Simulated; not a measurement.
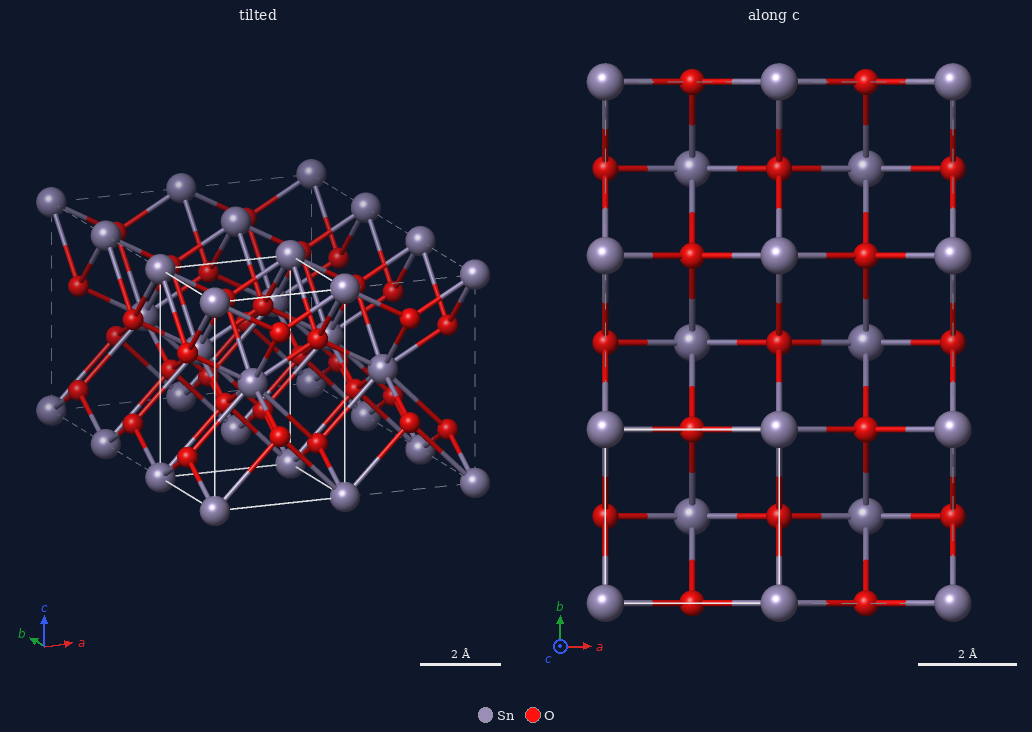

Ball-and-stick representation of a periodic structure, projected slightly off an axis and along the c axis. The structure is repeated 2×3×1 times; solid lines mark one conventional unit cell.

SnO2, space group P4_2/nmc (No. 137), a = 3.55 Å, b = 3.55 Å, c = 5.43 Å, α = 90.00°, β = 90.00°, γ = 90.00°.

Level of theory and settings: DFT r2SCAN, scalar-relativistic, plane waves, PAW, plane-wave cutoff 500 eV, the zone sampled with 8×8×6 points, Gaussian smearing of 0.02 eV, no spin polarisation.

Question: Is the electronic structure metallic or gapped?

Answer: A semiconductor at this level, with a gap of 1.70 eV on the k-mesh (the true edges may lie between mesh points, so the gap can be somewhat smaller).

Origin of the cell: a structure listed in the Materials Project, with elements exchanged, so it need not be a known form of the compound. The geometry is the end of a relaxation with the program, DFT r2SCAN, scalar-relativistic, plane waves, PAW.

A run of the r2SCAN cell relaxation behind this (6 atoms in its input) took 15 s of wall time on one thread of Intel Xeon 6975P-C (Granite Rapids), with a peak memory of 0.59 GiB. The host was shared with other jobs. The program was a development build.
